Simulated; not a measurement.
# HfC (P6_3/mmc): settings compared

One crystal, HfC, is run at these levels: PBEsol, PBEsol+U; tasks: projected density of states.

Program: an electronic-structure code. These are calculated values, not measurements. Logs are shortened: lines on timing, memory, paths and dates and some standing lists are left out, and cuts for length are marked.

### Step 1. The structure

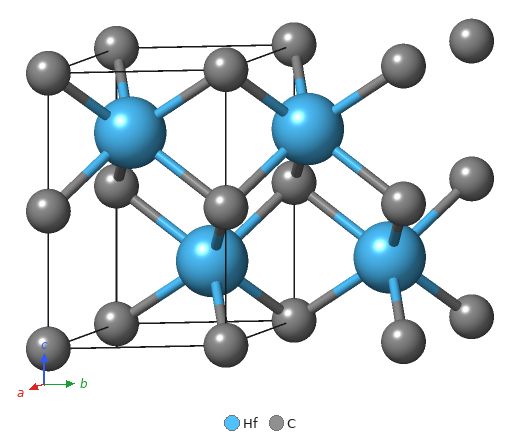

The structure, seen slightly off an axis (hafnium blue, carbon grey).

The cell comes from a database or a generator and needn't be the stable form of this composition.

### Step 2. Projected density of states, PBEsol

input.yaml reads:

```yaml
crystal:
  lattice:
    - [3.3428660531, 0.0, 0.0]
    - [-1.6714330265, 2.8950069234, 0.0]
    - [0.0, 0.0, 5.202714]
  atoms:
    - { symbol: Hf, position: [0.3333333333, 0.6666666667, 0.25] }
    - { symbol: Hf, position: [0.6666666667, 0.3333333333, 0.75] }
    - { symbol: C, position: [0.0, 0.0, 0.5] }
    - { symbol: C, position: [0.0, 0.0, 0.0] }
hamiltonian:
  xc: pbesol
  pseudopotentials: { kind: paw }
kpoints:
  mp_grid: { grid: [9, 9, 5] }
scf:
  occupations: { method: fermi_dirac, width: 0.05 }
  n_extra_bands: 10
output:
  forces: true
  stress: true
  eigenvalues: true
  dos: { projected: true, de: 0.05, nscf_kmesh: { grid: [14, 14, 8] } }
```

Potentials or basis: built-in PAW.

The run is started by

```sh
$ dft run input.yaml --threads 2 --pin off --max-ram 5632MiB --backend cpu --events-out ev --progress --plain --runs-dir out
```

Log:

```text
Warning: RAYON_NUM_THREADS=2 ignored (pool sized by the plan → 2); use --threads N
scf.n_extra_bands = 10 over 30 filled bands (N_el = 60.0): the run solves 40 bands
Engine: dft, x86_64-unknown-linux-gnu
Pseudopotentials: kind: paw
Pseudopotential: Hf, paw, valence charge 26, recommended cutoff 420 eV (normal), Hf.paw
Pseudopotential: C, paw, valence charge 4, recommended cutoff 420 eV (normal), C.paw
Functional definition: PBEsol
  exchange = pbesol_x
  correlation = pbesol_c
Crystal: 4 atoms, lattice volume = 50.350 Å³
Basis set: ecut = 420 eV, 977 PW (Γ), exchange–correlation on 48×48×72 points (8 copies of the dense FFT grid, shifted against one another)
Bands: 40, of which v1, the nominal top of the filled ones, is band 30 counted from 1 (29 counted from 0)
Symmetry: 24 space group operations
Space group: P63/mmc (ITA 194), of the structure as read, at distance tolerance 3.7e-5 Å
k-points: 36 of 405
Non-local potential: Hf, projectors of the file, l = 0: 3, l = 1: 2, l = 2: 2, l = 3: 3
Non-local potential: C, projectors of the file, l = 0: 2, l = 1: 2, l = 2: 1
PAW form: soft (Blöchl's): semilocal exchange-correlation on the pseudo side does not see the compensation charge
PAW frozen core: Hf, regenerated for the run's functional, and the local potential with it (the file was generated under x = pbe(κ = 0.804, μ = 0.2195149727645171), c = pbe(β = 0.06672455060314922))
PAW frozen core: C, regenerated for the run's functional, and the local potential with it (the file was generated under x = pbe(κ = 0.804, μ = 0.2195149727645171), c = pbe(β = 0.06672455060314922))
PAW one-centre angular grid: Hf, 590 points (default); XC on 64 Gauss nodes
PAW one-centre angular grid: C, 110 points (default); XC on 64 Gauss nodes
Initial density: superposition of atomic densities (neutral atoms: chi_scale 0, normalization atom), corrected by the library's trained network
Initial wavefunctions: pseudopotential atomic-orbital guess
Functional: x = pbesol(κ = 0.804, μ = 0.12345679012345678), c = pbesol(β = 0.046)
SCF iter   1: F=—  HF=-31692.646775 eV  |F-HF|=—  |Δ(HF+E_count)|=         —  Δρ=1.47e-2  dr2=1.34e-1  ethr=1.77e-3  ⟨swp⟩=4.9  Hψ=4623  notcnv=0  defer=25
preconditioner: auto → Kerker (q_TF=auto, 2.809 Å⁻¹)  [metal: Δε(μ)=0.027 eV  Ē_g=18.747 eV  σ=0.050 eV  W_gap=0.13  n_scr=22 (ndim 8)  ℏωp=39.2 eV  f_vac=0.000  D(μ)=0.73/eV (n_scr^D=2)]
SCF iter   2: F=—  HF=-31692.619534 eV  |F-HF|=—  |Δ(HF+E_count)|=   2.72e-2  Δρ=5.48e-3  dr2=1.43e-2  ethr=2.24e-4  ⟨swp⟩=2.0  Hψ=1970  notcnv=0  defer=112
SCF iter   3: F=—  HF=-31692.617217 eV  |F-HF|=—  |Δ(HF+E_count)|=   2.32e-3  Δρ=1.66e-3  dr2=6.85e-4  ethr=2.38e-5  ⟨swp⟩=2.0  Hψ=2123  notcnv=0  defer=112
SCF iter   4: F=—  HF=-31692.616883 eV  |F-HF|=—  |Δ(HF+E_count)|=   3.34e-4  Δρ=1.04e-3  dr2=2.60e-4  ethr=1.14e-6  ⟨swp⟩=2.1  Hψ=2436  notcnv=0  defer=112
SCF iter   5: F=—  HF=-31692.616887 eV  |F-HF|=—  |Δ(HF+E_count)|=   3.84e-6  Δρ=1.88e-4  dr2=1.77e-5  ethr=4.33e-7  ⟨swp⟩=2.0  Hψ=2289  notcnv=0  defer=112
SCF iter   6: F=—  HF=-31692.616904 eV  |F-HF|=—  |Δ(HF+E_count)|=   1.64e-5  Δρ=4.15e-5  dr2=8.35e-7  ethr=2.94e-8  ⟨swp⟩=2.0  Hψ=2397  notcnv=0  defer=112
SCF iter   7: F=—  HF=-31692.616904 eV  |F-HF|=—  |Δ(HF+E_count)|=   6.76e-8  Δρ=9.26e-6  dr2=5.27e-8  ethr=1.67e-10  ⟨swp⟩=10.6  Hψ=7680  notcnv=0
SCF iter   8: F=-31692.616904 eV  HF=-31692.616904 eV  |F-HF|=2.64e-9  |Δ(HF+E_count)|=   1.03e-7  Δρ=2.32e-6  dr2=2.00e-9  ethr=8.79e-11  ⟨swp⟩=5.8  Hψ=5683  notcnv=0
SCF 1 converged in 8 iterations: F = -31692.616904 eV  dr2 = 2.00e-9
NSCF: frozen V_eff on 120 k-points
SCF converged after 8 iterations
Free energy (F): -31692.616904 eV
Harris-Foulkes:  -31692.616904 eV  (|F-HF|=2.64e-9)
Internal energy: -31692.611996 eV  (E = F + TS)
E sigma→0 (E₀):  -31692.614450 eV
Entropy (-TS):   -0.004907 eV (-1.227 meV/atom)
Fermi energy:    20.355699 eV
--- Per-component energies (eV) ---
  E_band       = 218.834755
  E_kinetic    = 1021.751710
  E_local      = -10004.316419  (includes V_loc(G=0)·N_el)
  E_nonlocal   = -2422.783453
  E_hartree    = 4724.917841
  E_xc         = -692.018751
  E_vxc        = -652.403893  (∫ρ·V_xc dr)
  E_paw        = -13804.310055  (= ΣΔE_a)
  E_vpaw       = 2826.750073  (= ΣTr[D̂ρ^β])
  E_aug_tail   = 0.000010  (compensation charges beyond the density's cutoff)
  E_ewald      = -10518.397263
  E_core_change = 2.544384  (= ΣΔE_core)
  E_smearing   = -0.004907  (= −TS)
  E_closure    = -0.000000  (closes the sum)
  Σ components = -31692.616904   (vs F -31692.616904, Δ=0.00e0)
--- Forces (eV/Å), atoms counted from 1 ---
  atom   1  Hf     0.00000000     0.00000000     0.00000000
  atom   2  Hf     0.00000000    -0.00000000    -0.00000000
  atom   3  C     -0.00000000     0.00000000    -0.00000000
  atom   4  C      0.00000000     0.00000000    -0.00000000
  max |Σ_I F_I| component: 3.70e-17 eV/Å
--- Stress (GPa, compression-positive) ---
       -8.398306       0.000000      -0.000000
        0.000000      -8.398306      -0.000000
       -0.000000      -0.000000      -5.301597
  P = ⅓ Tr σ = -7.3661 GPa (-73.661 kbar)
--- Band table (eV; the first three rows and the last of 36) ---
  k-point 0: bands = ["-41.0266", "-40.9771", "-10.1840", "-9.6108", "-9.6108", "-9.5206", "-9.5206", "-9.4372", "7.3645", "8.9900", "9.0005", "9.0042", "9.0114", "9.0114", "9.0485", "9.0485", "9.0553", "9.0553", "9.0667", "9.0739", "9.0739", "9.0763", "9.0797", "11.9064", "13.5163", "17.2864", "17.2864", "19.2449", "19.2449", "21.3856", "21.7975", "21.7975", "22.2696", "22.2696", "22.7339", "23.8550", "24.4390", "28.5112", "28.5112", "29.2750"]
  k-point 1: bands = ["-41.0219", "-40.9818", "-10.1173", "-9.6022", "-9.6022", "-9.5292", "-9.5292", "-9.5136", "7.6158", "8.9520", "9.0091", "9.0092", "9.0092", "9.0185", "9.0406", "9.0406", "9.0579", "9.0579", "9.0766", "9.0794", "9.0798", "9.0827", "9.0827", "10.9580", "14.6142", "17.3296", "17.3296", "18.7392", "18.7392", "20.2731", "22.6095", "22.6095", "22.6992", "22.6992", "22.9955", "24.0825", "25.0695", "27.7906", "27.8912", "27.8912"]
  k-point 2: bands = ["-41.0095", "-40.9942", "-9.9384", "-9.7081", "-9.5797", "-9.5797", "-9.5518", "-9.5518", "8.2821", "8.8342", "9.0109", "9.0109", "9.0207", "9.0220", "9.0220", "9.0264", "9.0747", "9.0747", "9.0775", "9.0785", "9.0851", "9.0851", "9.1620", "9.7344", "16.3773", "17.5357", "17.5357", "18.0133", "18.0133", "18.3226", "23.8165", "23.8165", "23.8771", "24.0730", "24.0730", "24.5600", "25.3648", "25.7456", "26.1831", "26.1831"]
  k-point 35: bands = ["-40.9770", "-40.9770", "-10.0061", "-10.0061", "-9.9556", "-9.8681", "-9.5660", "-9.5660", "8.9300", "8.9697", "9.0196", "9.0196", "9.0416", "9.0416", "9.0437", "9.0517", "9.0559", "9.0559", "9.0570", "9.0570", "9.0625", "9.0625", "10.3894", "10.6163", "15.2638", "15.2638", "17.3226", "17.8655", "17.8655", "18.7094", "22.1478", "22.1478", "23.8729", "23.8729", "27.1862", "27.4326", "27.5408", "27.5408", "28.4388", "28.5147"]
```

Run time: 19 s. Hardware: 2 threads of Intel Xeon at 2.50GHz (Skylake/Cascade Lake), shared host; peak memory 0.4 GiB.

Results:

- Free energy: -31692.6169 eV
- Pressure: -7.4 GPa
- Band gap on the k mesh: none (metal or under the smearing width)
- Density of states at the Fermi level: 0.46 states/eV per cell

States per cell in windows of 0.5 eV (zero at the Fermi level; states under -8 eV left out):
```tsv
from (eV)	total	Hf 5d	C 2p	C 2s	Hf 6s	Hf 5p	Hf 5s
-8.0	0.00	0.00	0.00	0.00	0.00	0.00	0.00
-7.5	0.00	0.00	0.00	0.00	0.00	0.00	0.00
-7.0	0.02	0.01	0.01	0.00	0.00	0.00	0.00
-6.5	0.18	0.06	0.09	0.01	0.02	0.00	0.00
-6.0	0.48	0.16	0.23	0.02	0.05	0.01	0.01
-5.5	0.77	0.26	0.37	0.03	0.08	0.01	0.01
-5.0	0.92	0.30	0.49	0.04	0.07	0.02	0.01
-4.5	1.33	0.40	0.77	0.04	0.07	0.03	0.01
-4.0	1.10	0.44	0.59	0.02	0.02	0.02	0.00
-3.5	1.76	0.73	0.95	0.01	0.02	0.03	0.00
-3.0	1.66	0.66	0.93	0.01	0.02	0.03	0.00
-2.5	1.99	0.78	1.09	0.03	0.01	0.04	0.00
-2.0	0.61	0.28	0.31	0.01	0.00	0.00	0.00
-1.5	0.62	0.35	0.24	0.01	0.00	0.00	0.00
-1.0	0.38	0.24	0.12	0.00	0.00	0.00	0.00
-0.5	0.17	0.12	0.05	0.00	0.00	0.00	0.00
0.0	0.45	0.26	0.18	0.00	0.00	0.00	0.00
0.5	1.07	0.51	0.51	0.01	0.01	0.00	0.00
1.0	0.61	0.33	0.24	0.01	0.01	0.00	0.00
1.5	0.51	0.38	0.09	0.01	0.01	0.00	0.00
2.0	0.63	0.50	0.10	0.01	0.01	0.00	0.00
2.5	0.77	0.60	0.12	0.02	0.01	0.00	0.00
3.0	0.79	0.63	0.09	0.03	0.02	0.00	0.00
3.5	1.20	0.92	0.16	0.04	0.04	0.00	0.00
4.0	1.75	1.28	0.26	0.08	0.08	0.00	0.00
4.5	1.51	1.08	0.21	0.09	0.07	0.00	0.00
5.0	1.52	1.06	0.19	0.12	0.08	0.00	0.00
5.5	1.60	1.05	0.23	0.14	0.09	0.00	0.00
6.0	1.11	0.67	0.23	0.08	0.06	0.00	0.00
6.5	1.99	1.19	0.40	0.18	0.08	0.00	0.00
7.0	1.55	0.88	0.30	0.17	0.09	0.00	0.00
7.5	1.08	0.56	0.22	0.13	0.09	0.00	0.00
```

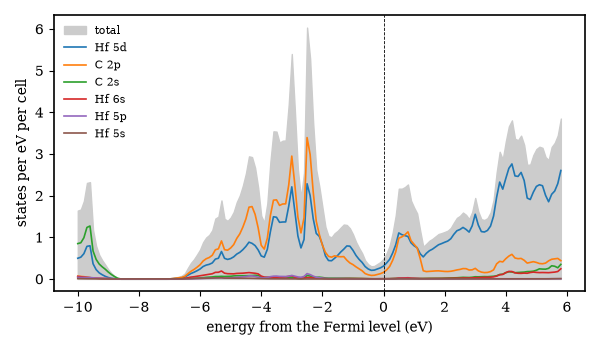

Density of states, up to where the computed bands end.

The run has no spin-orbit coupling, so splittings on Hf are missing.

### Step 3. Projected density of states, PBEsol+U

input.yaml: that of step 2 with these lines changed.

```diff
@@ -13,2 +13,3 @@
   pseudopotentials: { kind: paw }
+  hubbard: { sites: [{ species: Hf, l: d, u_eff: 1.0 }] }
 kpoints:
```

Potentials or basis: built-in PAW.

The run is started by

```sh
$ dft run input.yaml --threads 2 --pin off --max-ram 5632MiB --backend cpu --events-out ev --progress --plain --runs-dir out
```

Log:

```text
Warning: RAYON_NUM_THREADS=2 ignored (pool sized by the plan → 2); use --threads N
Hf: projections on atomic orbitals take those of the free atom [Kr 4d10] 4f14 5s2 5p6 5d2 6s2, of charge +0.00 (hamiltonian.pseudopotentials.projection_atoms); the dataset's partial waves leave at most 4.9e-5 of an orbital's norm unspanned inside its sphere
C: projections on atomic orbitals take those of the free atom [He] 2s2 2p2, of charge +0.00 (hamiltonian.pseudopotentials.projection_atoms); the dataset's partial waves leave at most 3.7e-9 of an orbital's norm unspanned inside its sphere
scf.n_extra_bands = 10 over 30 filled bands (N_el = 60.0): the run solves 40 bands
[... 74 lines left out ...]
  k-point 1: bands = ["-41.0841", "-41.0390", "-10.1708", "-9.6583", "-9.6583", "-9.5854", "-9.5854", "-9.5701", "7.6638", "8.8969", "8.9497", "8.9506", "8.9506", "8.9597", "8.9814", "8.9814", "8.9983", "8.9983", "9.0159", "9.0187", "9.0229", "9.0229", "9.0240", "11.0254", "14.7361", "17.4676", "17.4676", "18.8601", "18.8601", "20.4399", "22.7844", "22.7844", "22.8506", "22.8506", "23.0810", "24.2270", "25.1449", "27.8041", "28.0222", "28.0222"]
  k-point 2: bands = ["-41.0706", "-41.0531", "-9.9927", "-9.7634", "-9.6358", "-9.6358", "-9.6080", "-9.6080", "8.3185", "8.7978", "8.9520", "8.9520", "8.9613", "8.9629", "8.9629", "8.9670", "9.0150", "9.0150", "9.0168", "9.0178", "9.0253", "9.0253", "9.1227", "9.7765", "16.5091", "17.6728", "17.6728", "18.1460", "18.1460", "18.4679", "23.9615", "23.9680", "23.9680", "24.2387", "24.2387", "24.7102", "25.4505", "25.7589", "26.2960", "26.2960"]
  k-point 35: bands = ["-41.0376", "-41.0376", "-10.0575", "-10.0575", "-10.0047", "-9.9190", "-9.6224", "-9.6224", "8.8846", "8.9211", "8.9595", "8.9595", "8.9820", "8.9820", "8.9844", "8.9922", "8.9958", "8.9958", "8.9969", "8.9969", "9.0027", "9.0027", "10.5126", "10.7397", "15.3683", "15.3683", "17.4445", "17.9449", "17.9449", "18.8351", "22.3090", "22.3090", "24.0543", "24.0543", "27.2989", "27.5502", "27.6268", "27.6268", "28.5465", "28.6167"]
Occupation matrices written to <dir>
```

It took 29 s on 2 threads of Intel Xeon at 2.50GHz (Skylake/Cascade Lake), shared host; peak memory 0.49 GiB.

What came out:

```yaml
Free_energy: -31690.5487 eV
Pressure: -6.0 GPa
Band_gap_on_the_k_mesh: none (metal or under the smearing width)
Density_of_states_at_the_Fermi_level: 0.47 states/eV per cell
```

Stress tensor (GPa, compression positive):
```
-7.43  0.00  0.00
 0.00 -7.43  0.00
 0.00  0.00 -3.23
```

Levels at points of the mesh, in eV from the Fermi level:
| k point | band 28 | band 29 | band 30 | band 31 | band 32 | band 33 |
| --- | --- | --- | --- | --- | --- | --- |
| (0.00, 0.00, 0.00) | -1.15 | -1.15 | 1.08 | 1.49 | 1.49 | 1.92 |

States per cell in windows of 0.5 eV (zero at the Fermi level; states under -8 eV left out):
```csv
from (eV),total,Hf 5d,C 2p,C 2s,Hf 6s,Hf 5p,Hf 5s
-8.0,0.00,0.00,0.00,0.00,0.00,0.00,0.00
-7.5,0.00,0.00,0.00,0.00,0.00,0.00,0.00
-7.0,0.02,0.01,0.01,0.00,0.00,0.00,0.00
-6.5,0.20,0.07,0.10,0.01,0.02,0.00,0.00
-6.0,0.51,0.17,0.25,0.02,0.06,0.01,0.01
-5.5,0.77,0.25,0.38,0.03,0.08,0.01,0.01
-5.0,0.95,0.30,0.51,0.04,0.07,0.02,0.01
-4.5,1.28,0.39,0.74,0.04,0.07,0.03,0.01
-4.0,1.14,0.46,0.62,0.02,0.02,0.02,0.00
-3.5,1.80,0.74,0.98,0.01,0.03,0.03,0.00
-3.0,1.66,0.64,0.94,0.01,0.02,0.03,0.00
-2.5,1.88,0.72,1.06,0.03,0.01,0.03,0.00
-2.0,0.59,0.27,0.30,0.01,0.00,0.00,0.00
-1.5,0.59,0.34,0.22,0.01,0.00,0.00,0.00
-1.0,0.39,0.26,0.12,0.01,0.00,0.00,0.00
-0.5,0.17,0.12,0.05,0.00,0.00,0.00,0.00
0.0,0.46,0.26,0.18,0.00,0.00,0.00,0.00
0.5,1.08,0.51,0.52,0.01,0.01,0.00,0.00
1.0,0.58,0.32,0.22,0.01,0.01,0.00,0.00
1.5,0.50,0.38,0.09,0.01,0.01,0.00,0.00
2.0,0.62,0.49,0.09,0.01,0.01,0.00,0.00
2.5,0.76,0.59,0.11,0.02,0.01,0.00,0.00
3.0,0.81,0.64,0.09,0.03,0.02,0.00,0.00
3.5,1.18,0.90,0.15,0.04,0.04,0.00,0.00
4.0,1.74,1.27,0.26,0.08,0.08,0.00,0.00
4.5,1.55,1.11,0.22,0.09,0.08,0.00,0.00
5.0,1.56,1.10,0.19,0.12,0.08,0.00,0.00
5.5,1.60,1.06,0.22,0.14,0.09,0.00,0.00
6.0,1.13,0.68,0.23,0.08,0.06,0.00,0.00
6.5,2.04,1.22,0.40,0.19,0.08,0.00,0.00
7.0,1.52,0.86,0.29,0.16,0.09,0.00,0.00
7.5,1.09,0.56,0.22,0.13,0.09,0.00,0.00
```

Eigenvalues of the final occupation matrices:
```tsv
site	spin	trace	eigenvalues
site 1	1	1.46	0.25 0.28 0.28 0.32 0.32
site 2	1	1.46	0.25 0.28 0.28 0.32 0.32
```

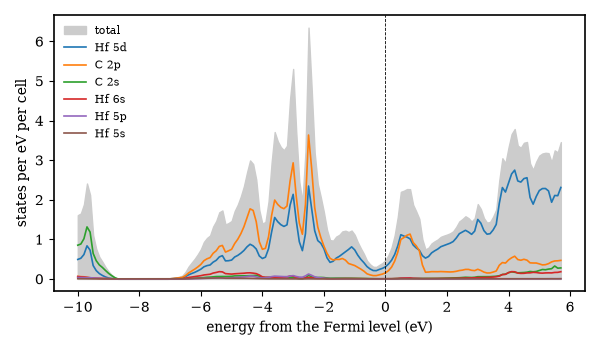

Density of states, up to where the computed bands end.

The run has no spin-orbit coupling, so splittings on Hf are missing.

### Step 4. Projected density of states, PBEsol+U

input.yaml: that of step 3 with these lines changed.

```diff
@@ -13,3 +13,3 @@
   pseudopotentials: { kind: paw }
-  hubbard: { sites: [{ species: Hf, l: d, u_eff: 1.0 }] }
+  hubbard: { sites: [{ species: Hf, l: d, u_eff: 2.0 }] }
 kpoints:
```

The run is started by

```sh
$ dft run input.yaml --threads 2 --pin off --max-ram 5632MiB --backend cpu --events-out ev --progress --plain --runs-dir out
```

Run time: 32 s. Hardware: 2 threads of Intel Xeon at 2.50GHz (Skylake/Cascade Lake), shared host; peak memory 0.5 GiB.

Results (log left out):

```yaml
Free_energy: -31688.4962 eV
Pressure: -4.6 GPa
Band_gap_on_the_k_mesh: none (metal or under the smearing width)
Density_of_states_at_the_Fermi_level: 0.48 states/eV per cell
```

Stress tensor (GPa, compression positive):
```
-6.40  0.00  0.00
 0.00 -6.40  0.00
 0.00  0.00 -1.05
```

Levels at points of the mesh, in eV from the Fermi level:
| k point | band 27 | band 28 | band 29 | band 30 | band 31 | band 32 | band 33 | band 34 |
| --- | --- | --- | --- | --- | --- | --- | --- | --- |
| (0.00, 0.00, 0.00) | -3.09 | -1.20 | -1.20 | 1.13 | 1.53 | 1.53 | 1.92 | 1.92 |

States per cell in windows of 1 eV (zero at the Fermi level; states under -8 eV left out):
```csv
from (eV),total,Hf 5d,C 2p,C 2s,Hf 6s,Hf 5p,Hf 5s
-8.0,0.00,0.00,0.00,0.00,0.00,0.00,0.00
-7.0,0.24,0.08,0.12,0.01,0.03,0.00,0.01
-6.0,1.31,0.42,0.65,0.05,0.14,0.02,0.02
-5.0,2.21,0.67,1.25,0.08,0.13,0.05,0.01
-4.0,3.01,1.21,1.65,0.03,0.05,0.05,0.00
-3.0,3.46,1.29,1.99,0.03,0.03,0.06,0.00
-2.0,1.14,0.59,0.49,0.02,0.01,0.01,0.00
-1.0,0.59,0.40,0.17,0.01,0.01,0.00,0.00
0.0,1.55,0.78,0.71,0.01,0.02,0.01,0.00
1.0,1.04,0.68,0.30,0.01,0.01,0.00,0.00
2.0,1.37,1.07,0.20,0.03,0.02,0.00,0.00
3.0,1.97,1.53,0.24,0.08,0.06,0.00,0.00
4.0,3.34,2.41,0.47,0.17,0.16,0.00,0.00
5.0,3.21,2.21,0.40,0.25,0.17,0.00,0.00
6.0,3.22,1.94,0.62,0.27,0.15,0.00,0.00
7.0,2.61,1.41,0.51,0.28,0.20,0.00,0.01
```

Eigenvalues of the final occupation matrices:
```tsv
site	spin	trace	eigenvalues
site 1	1	1.44	0.25 0.28 0.28 0.32 0.32
site 2	1	1.44	0.25 0.28 0.28 0.32 0.32
```

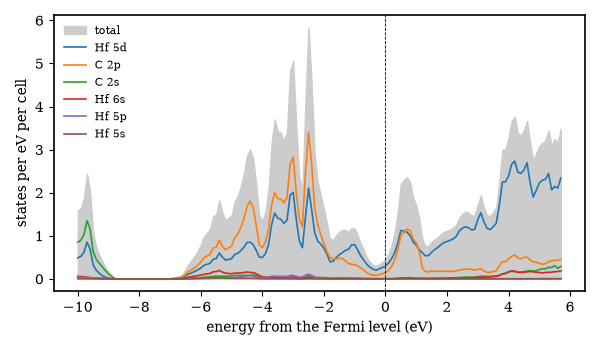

Density of states, up to where the computed bands end.

Spin-orbit coupling is left out, which matters for the levels of Hf.

(Part 1 of 2 ends here.)
